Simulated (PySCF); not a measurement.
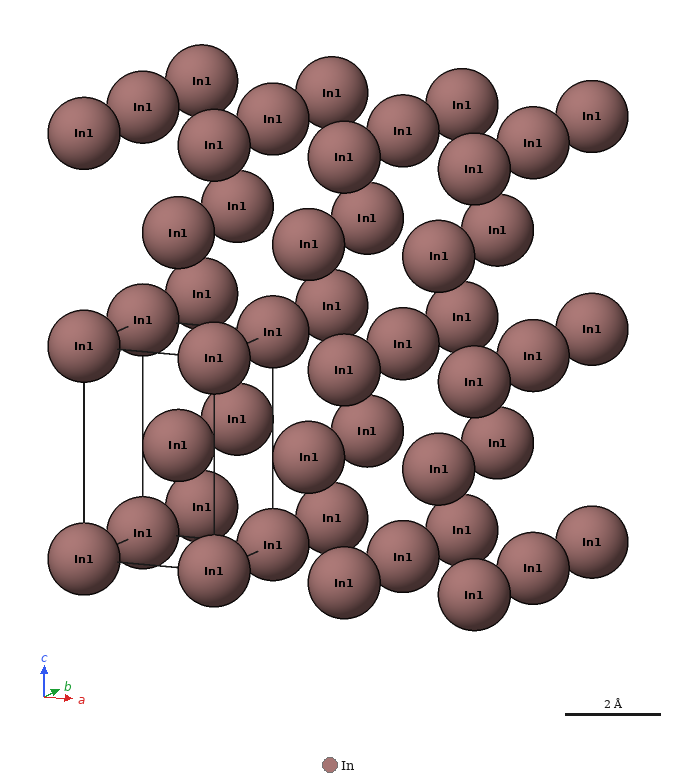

Fig. 1: The structure as given in the input (spheres-only view of the cell 2 times as large as that of the calculation, set on its symmetry axes, repeated 3 × 2 × 2, seen slightly off an axis; atoms are numbered from 1 in the order of the input).

**Density-of-states run, with input and output: In (part 1 of 2)**

In (I4/mmm, 1 atom in the cell), computed with Kohn-Sham DFT of a periodic cell in Gaussian orbitals, PBE, DZVP-MOLOPT-SR/GTH-PBE (PySCF 2.14.0).

The structure derives from an entry of the Crystallography Open Database. Its volume is 0.80 times that of the source entry. The run did not end well. It belongs to a series of runs on one base structure; here: volume = 0.8.

Input:
```python
import json
import numpy as np
from pyscf.pbc import gto, scf, dft, df
from pyscf.pbc.tools import pyscf_ase
import spglib
from ase import Atoms
from ase.io import read

conv = read('In.cif')
a, x, z = spglib.find_primitive((conv.cell[:], conv.get_scaled_positions(), conv.numbers), symprec=1e-4)
atoms = Atoms(z, cell=a, scaled_positions=x, pbc=True)
cell = pyscf_ase.cell_from_ase(atoms)
cell.basis = 'DZVP-MOLOPT-SR-GTH-q13'
cell.pseudo = 'GTH-PBE-q13'
cell.ke_cutoff = 93  # hartree
cell.exp_to_discard = 0.02
cell.precision = 1e-08
cell.space_group_symmetry = True
cell.symmorphic = False
cell.max_memory = 5880  # MB
cell.verbose = 4
cell.build()

res = {}
kpts = cell.make_kpts([6, 6, 6], space_group_symmetry=True, time_reversal_symmetry=True)
cell.space_group_symmetry = False  # the mesh holds the operations; no search on the supercells of the integral code
mf = dft.KRKS(cell, kpts, xc='pbe')
mf = mf.multigrid_numint()
mf = mf.smearing(sigma=0.00183747, method='fermi')  # hartree
mf.conv_tol = 1e-07
mf.max_cycle = 60

atoms.calc = pyscf_ase.PySCF(method=mf)
print('ASE energy = %.8f eV' % atoms.get_potential_energy())
mf = atoms.calc.method_scan
res.update(converged=bool(mf.converged), e_tot=mf.e_tot, nelec=cell.nelectron, nao=cell.nao, mesh=list(map(int, cell.mesh)), a=cell.lattice_vectors().tolist(), coords=cell.atom_coords().tolist(),
           mo_energy=[np.real(x).tolist() for x in mf.mo_energy], mo_occ=[np.real(x).tolist() for x in mf.mo_occ])
res.update(e_free=mf.e_free, e_zero=mf.e_zero)
res.update(kpts=kpts.kpts_scaled_ibz.tolist(), weights=kpts.weights_ibz.tolist())
res['parts'] = {k: float(np.real(v)) for k, v in mf.scf_summary.items() if np.isscalar(v)}
json.dump(res, open('results.json', 'w'))
if not mf.converged:
    raise SystemExit('SCF not converged')

print('levels (eV)')
for i, kp in enumerate(res['kpts'][:40]):
    print('k %7.4f %7.4f %7.4f  ' % tuple(kp), ' '.join('%.3f' % (x * 27.211386) for x in res['mo_energy'][i][:12]))

mf = mf.to_khf()  # unfold to the whole mesh
kpts = mf.kpts
# Mulliken populations
dm, s = np.asarray(mf.make_rdm1()), np.asarray(mf.get_ovlp())
sites = cell.aoslice_by_atom()[:, 2:]
tot = np.einsum('kij,kji->i', dm, s).real / len(kpts)
res['mulliken'] = [cell.atom_charge(i) - tot[a0:a1].sum() for i, (a0, a1) in enumerate(sites)]
print('Mulliken charges', np.round(res['mulliken'], 5))

# density of states, Gaussians of 0.15 eV
e = np.asarray(mf.mo_energy).real.reshape(1, -1) * 27.211386
ef = mf.get_fermi()
ef = np.max(ef) * 27.211386
x = np.arange(-15, 10.01, 0.1) + round(ef, 1)
dos = np.exp(-((x[:, None, None] - e) / 0.15) ** 2 / 2).sum(-1).T / (0.15 * np.sqrt(2 * np.pi) * len(kpts)) * 2
res.update(dos_e=x.tolist(), dos=dos.tolist())
for a, b in zip(x[::5], dos.T[::5]):
    print('%8.2f' % a, ' '.join('%9.4f' % y for y in b))
res['done'] = True
json.dump(res, open('results.json', 'w'))
```

File In.cif:
```
data_In
_cell_length_a 3.01790536
_cell_length_b 3.01790536
_cell_length_c 4.59275932
_cell_angle_alpha 90.00000000
_cell_angle_beta 90.00000000
_cell_angle_gamma 90.00000000
_space_group_name_H-M_alt 'I4/mmm'
_space_group_name_Hall '-I 4 2'
_space_group_IT_number 139
loop_
_space_group_symop_operation_xyz
'x,y,z'
'-x,-y,-z'
'-y,x,z'
'y,-x,-z'
'-x,-y,z'
'x,y,-z'
'y,-x,z'
'-y,x,-z'
'x,-y,-z'
'-x,y,z'
'-y,-x,-z'
'y,x,z'
'-x,y,-z'
'x,-y,z'
'y,x,-z'
'-y,-x,z'
'x+1/2,y+1/2,z+1/2'
'-x+1/2,-y+1/2,-z+1/2'
'-y+1/2,x+1/2,z+1/2'
'y+1/2,-x+1/2,-z+1/2'
'-x+1/2,-y+1/2,z+1/2'
'x+1/2,y+1/2,-z+1/2'
'y+1/2,-x+1/2,z+1/2'
'-y+1/2,x+1/2,-z+1/2'
'x+1/2,-y+1/2,-z+1/2'
'-x+1/2,y+1/2,z+1/2'
'-y+1/2,-x+1/2,-z+1/2'
'y+1/2,x+1/2,z+1/2'
'-x+1/2,y+1/2,-z+1/2'
'x+1/2,-y+1/2,z+1/2'
'y+1/2,x+1/2,-z+1/2'
'-y+1/2,-x+1/2,z+1/2'
loop_
_atom_site_label
_atom_site_type_symbol
_atom_site_symmetry_multiplicity
_atom_site_Wyckoff_symbol
_atom_site_fract_x
_atom_site_fract_y
_atom_site_fract_z
_atom_site_occupancy
In1 In 2 a 0.0000000000 0.0000000000 0.0000000000 1
```

Run as:
```bash
OMP_NUM_THREADS=4 python -u run.py > log
```

What the program printed:
```
UserWarning: Electron number 13 and spin 0 are not consistent in cell

  warnings.warn('Electron number %d and spin %d are not consistent '
Discarded 0 diffused primitive functions, 0 contracted functions

PySCF version 2.14.0

[INPUT] verbose = 4
[INPUT] num. atoms = 1
[INPUT] num. electrons = 13
[INPUT] charge = 0
[INPUT] spin (= nelec alpha-beta = 2S) = 0
[INPUT] symmetry False subgroup None
[INPUT] Mole.unit = angstrom
[INPUT] Symbol           X                Y                Z      unit          X                Y                Z       unit  Magmom
[INPUT]  1 In     0.000000000000   0.000000000000   0.000000000000 AA    0.000000000000   0.000000000000   0.000000000000 Bohr   0.0

nuclear repulsion = -46.8697160550752
number of shells = 4
number of NR pGTOs = 96
number of NR cGTOs = 25
basis = DZVP-MOLOPT-SR-GTH-q13
ecp = {}
lattice vectors  a1 [-2.851507300, 2.851507300, 4.339528635]
                 a2 [2.851507300, -2.851507300, 4.339528635]
                 a3 [2.851507300, 2.851507300, -4.339528635]
dimension = 3
low_dim_ft_type = None
Cell volume = 141.14
exp_to_discard = 0.02
rcut = 33.531417647125146 (nimgs = [8 8 9])
precision = 1e-08
pseudo = GTH-PBE-q13
ke_cutoff = 93
    = [27 27 27] mesh (19683 PWs)
[Cell] Point group symbol:  4/mmm
time reversal: False
k-points in IBZ                         weights
  0:  0.000000,  0.000000,  0.000000    1/216
  1:  0.500000, -0.000000,  0.500000    4/216
  2:  0.500000,  0.500000,  0.000000    2/216
  3:  0.500000,  0.500000,  0.500000    1/216
  4:  0.666667, -0.000000,  0.333333    8/216
  5:  0.666667,  0.333333,  0.000000    4/216
  6:  0.666667,  0.333333,  0.500000    4/216
  7:  0.666667,  0.333333,  0.666667    4/216
  8:  0.666667,  0.500000,  0.500000    8/216
  9:  0.666667,  0.666667,  0.333333    2/216
 10:  0.666667,  0.666667,  0.666667    8/216
 11:  0.833333, -0.000000,  0.166667    8/216
 12:  0.833333, -0.000000,  0.666667    16/216
 13:  0.833333,  0.166667,  0.000000    4/216
 14:  0.833333,  0.166667,  0.500000    4/216
 15:  0.833333,  0.166667,  0.666667    8/216
 16:  0.833333,  0.166667,  0.833333    4/216
 17:  0.833333,  0.333333,  0.500000    16/216
 18:  0.833333,  0.333333,  0.666667    8/216
 19:  0.833333,  0.333333,  0.833333    16/216
 20:  0.833333,  0.500000,  0.333333    8/216
 21:  0.833333,  0.500000,  0.500000    8/216
 22:  0.833333,  0.500000,  0.666667    16/216
 23:  0.833333,  0.666667,  0.333333    8/216
 24:  0.833333,  0.666667,  0.500000    16/216
 25:  0.833333,  0.666667,  0.833333    8/216
 26:  0.833333,  0.833333,  0.166667    2/216
 27:  0.833333,  0.833333,  0.333333    8/216
 28:  0.833333,  0.833333,  0.666667    4/216
 29:  0.833333,  0.833333,  0.833333    8/216
Create scanner for <class 'pyscf.pbc.scf.smearing.SmearingKsymAdaptedKRKS'>
Set new lattice vectors
[[-1.50895268  1.50895268  2.29637966]
 [ 1.50895268 -1.50895268  2.29637966]
 [ 1.50895268  1.50895268 -2.29637966]]
New geometry
   1 In     0.000000000000   0.000000000000   0.000000000000 AA    0.000000000000   0.000000000000   0.000000000000 Bohr
Discarded 0 diffused primitive functions, 0 contracted functions
time reversal: False
k-points in IBZ                         weights
  0:  0.000000,  0.000000,  0.000000    1/216
  1:  0.000000, -0.000000,  0.166667    1/216
  2:  0.000000, -0.000000,  0.333333    1/216
  3: -0.000000,  0.000000,  0.500000    1/216
  4:  0.000000, -0.000000,  0.666667    1/216
  5: -0.000000,  0.000000,  0.833333    1/216
  6:  0.000000,  0.166667, -0.000000    1/216
  7:  0.000000,  0.166667,  0.166667    1/216
  8:  0.000000,  0.166667,  0.333333    1/216
  9:  0.000000,  0.166667,  0.500000    1/216
 10:  0.000000,  0.166667,  0.666667    1/216
 11: -0.000000,  0.166667,  0.833333    1/216
 12:  0.000000,  0.333333, -0.000000    1/216
 13:  0.000000,  0.333333,  0.166667    1/216
 14:  0.000000,  0.333333,  0.333333    1/216
 15:  0.000000,  0.333333,  0.500000    1/216
 16:  0.000000,  0.333333,  0.666667    1/216
 17:  0.000000,  0.333333,  0.833333    1/216
 18:  0.000000,  0.500000, -0.000000    1/216
 19:  0.000000,  0.500000,  0.166667    1/216
 20:  0.000000,  0.500000,  0.333333    1/216
 21:  0.000000,  0.500000,  0.500000    1/216
 22:  0.000000,  0.500000,  0.666667    1/216
 23:  0.000000,  0.500000,  0.833333    1/216
 24:  0.000000,  0.666667, -0.000000    1/216
 25:  0.000000,  0.666667,  0.166667    1/216
 26:  0.000000,  0.666667,  0.333333    1/216
 27:  0.000000,  0.666667,  0.500000    1/216
 28:  0.000000,  0.666667,  0.666667    1/216
 29:  0.000000,  0.666667,  0.833333    1/216
 30:  0.000000,  0.833333, -0.000000    1/216
 31:  0.000000,  0.833333,  0.166667    1/216
 32:  0.000000,  0.833333,  0.333333    1/216
 33:  0.000000,  0.833333,  0.500000    1/216
 34:  0.000000,  0.833333,  0.666667    1/216
 35:  0.000000,  0.833333,  0.833333    1/216
 36:  0.166667, -0.000000,  0.000000    1/216
 37:  0.166667, -0.000000,  0.166667    1/216
 38:  0.166667, -0.000000,  0.333333    1/216
 39:  0.166667, -0.000000,  0.500000    1/216
 40:  0.166667, -0.000000,  0.666667    1/216
 41:  0.166667, -0.000000,  0.833333    1/216
 42:  0.166667,  0.166667, -0.000000    1/216
 43:  0.166667,  0.166667,  0.166667    1/216
 44:  0.166667,  0.166667,  0.333333    1/216
 45:  0.166667,  0.166667,  0.500000    1/216
 46:  0.166667,  0.166667,  0.666667    1/216
 47:  0.166667,  0.166667,  0.833333    1/216
 48:  0.166667,  0.333333, -0.000000    1/216
 49:  0.166667,  0.333333,  0.166667    1/216
 50:  0.166667,  0.333333,  0.333333    1/216
 51:  0.166667,  0.333333,  0.500000    1/216
 52:  0.166667,  0.333333,  0.666667    1/216
 53:  0.166667,  0.333333,  0.833333    1/216
 54:  0.166667,  0.500000, -0.000000    1/216
 55:  0.166667,  0.500000,  0.166667    1/216
 56:  0.166667,  0.500000,  0.333333    1/216
 57:  0.166667,  0.500000,  0.500000    1/216
 58:  0.166667,  0.500000,  0.666667    1/216
 59:  0.166667,  0.500000,  0.833333    1/216
 60:  0.166667,  0.666667, -0.000000    1/216
 61:  0.166667,  0.666667,  0.166667    1/216
 62:  0.166667,  0.666667,  0.333333    1/216
 63:  0.166667,  0.666667,  0.500000    1/216
 64:  0.166667,  0.666667,  0.666667    1/216
 65:  0.166667,  0.666667,  0.833333    1/216
 66:  0.166667,  0.833333, -0.000000    1/216
 67:  0.166667,  0.833333,  0.166667    1/216
 68:  0.166667,  0.833333,  0.333333    1/216
 69:  0.166667,  0.833333,  0.500000    1/216
 70:  0.166667,  0.833333,  0.666667    1/216
 71:  0.166667,  0.833333,  0.833333    1/216
 72:  0.333333, -0.000000,  0.000000    1/216
 73:  0.333333, -0.000000,  0.166667    1/216
 74:  0.333333, -0.000000,  0.333333    1/216
 75:  0.333333, -0.000000,  0.500000    1/216
 76:  0.333333, -0.000000,  0.666667    1/216
 77:  0.333333, -0.000000,  0.833333    1/216
 78:  0.333333,  0.166667,  0.000000    1/216
 79:  0.333333,  0.166667,  0.166667    1/216
 80:  0.333333,  0.166667,  0.333333    1/216
 81:  0.333333,  0.166667,  0.500000    1/216
 82:  0.333333,  0.166667,  0.666667    1/216
 83:  0.333333,  0.166667,  0.833333    1/216
 84:  0.333333,  0.333333, -0.000000    1/216
 85:  0.333333,  0.333333,  0.166667    1/216
 86:  0.333333,  0.333333,  0.333333    1/216
 87:  0.333333,  0.333333,  0.500000    1/216
 88:  0.333333,  0.333333,  0.666667    1/216
 89:  0.333333,  0.333333,  0.833333    1/216
 90:  0.333333,  0.500000, -0.000000    1/216
 91:  0.333333,  0.500000,  0.166667    1/216
 92:  0.333333,  0.500000,  0.333333    1/216
 93:  0.333333,  0.500000,  0.500000    1/216
 94:  0.333333,  0.500000,  0.666667    1/216
 95:  0.333333,  0.500000,  0.833333    1/216
 96:  0.333333,  0.666667, -0.000000    1/216
 97:  0.333333,  0.666667,  0.166667    1/216
 98:  0.333333,  0.666667,  0.333333    1/216
 99:  0.333333,  0.666667,  0.500000    1/216
100:  0.333333,  0.666667,  0.666667    1/216
101:  0.333333,  0.666667,  0.833333    1/216
102:  0.333333,  0.833333, -0.000000    1/216
103:  0.333333,  0.833333,  0.166667    1/216
104:  0.333333,  0.833333,  0.333333    1/216
105:  0.333333,  0.833333,  0.500000    1/216
106:  0.333333,  0.833333,  0.666667    1/216
107:  0.333333,  0.833333,  0.833333    1/216
108:  0.500000, -0.000000,  0.000000    1/216
109:  0.500000, -0.000000,  0.166667    1/216
110:  0.500000, -0.000000,  0.333333    1/216
111:  0.500000, -0.000000,  0.500000    1/216
112:  0.500000, -0.000000,  0.666667    1/216
113:  0.500000, -0.000000,  0.833333    1/216
114:  0.500000,  0.166667,  0.000000    1/216
115:  0.500000,  0.166667,  0.166667    1/216
116:  0.500000,  0.166667,  0.333333    1/216
117:  0.500000,  0.166667,  0.500000    1/216
118:  0.500000,  0.166667,  0.666667    1/216
119:  0.500000,  0.166667,  0.833333    1/216
120:  0.500000,  0.333333,  0.000000    1/216
121:  0.500000,  0.333333,  0.166667    1/216
122:  0.500000,  0.333333,  0.333333    1/216
123:  0.500000,  0.333333,  0.500000    1/216
124:  0.500000,  0.333333,  0.666667    1/216
125:  0.500000,  0.333333,  0.833333    1/216
126:  0.500000,  0.500000,  0.000000    1/216
127:  0.500000,  0.500000,  0.166667    1/216
128:  0.500000,  0.500000,  0.333333    1/216
129:  0.500000,  0.500000,  0.500000    1/216
130:  0.500000,  0.500000,  0.666667    1/216
131:  0.500000,  0.500000,  0.833333    1/216
132:  0.500000,  0.666667,  0.000000    1/216
133:  0.500000,  0.666667,  0.166667    1/216
134:  0.500000,  0.666667,  0.333333    1/216
135:  0.500000,  0.666667,  0.500000    1/216
136:  0.500000,  0.666667,  0.666667    1/216
137:  0.500000,  0.666667,  0.833333    1/216
138:  0.500000,  0.833333,  0.000000    1/216
139:  0.500000,  0.833333,  0.166667    1/216
140:  0.500000,  0.833333,  0.333333    1/216
141:  0.500000,  0.833333,  0.500000    1/216
142:  0.500000,  0.833333,  0.666667    1/216
143:  0.500000,  0.833333,  0.833333    1/216
144:  0.666667, -0.000000,  0.000000    1/216
145:  0.666667, -0.000000,  0.166667    1/216
146:  0.666667, -0.000000,  0.333333    1/216
147:  0.666667, -0.000000,  0.500000    1/216
148:  0.666667, -0.000000,  0.666667    1/216
149:  0.666667, -0.000000,  0.833333    1/216
150:  0.666667,  0.166667,  0.000000    1/216
151:  0.666667,  0.166667,  0.166667    1/216
152:  0.666667,  0.166667,  0.333333    1/216
153:  0.666667,  0.166667,  0.500000    1/216
154:  0.666667,  0.166667,  0.666667    1/216
155:  0.666667,  0.166667,  0.833333    1/216
156:  0.666667,  0.333333,  0.000000    1/216
157:  0.666667,  0.333333,  0.166667    1/216
158:  0.666667,  0.333333,  0.333333    1/216
159:  0.666667,  0.333333,  0.500000    1/216
160:  0.666667,  0.333333,  0.666667    1/216
```
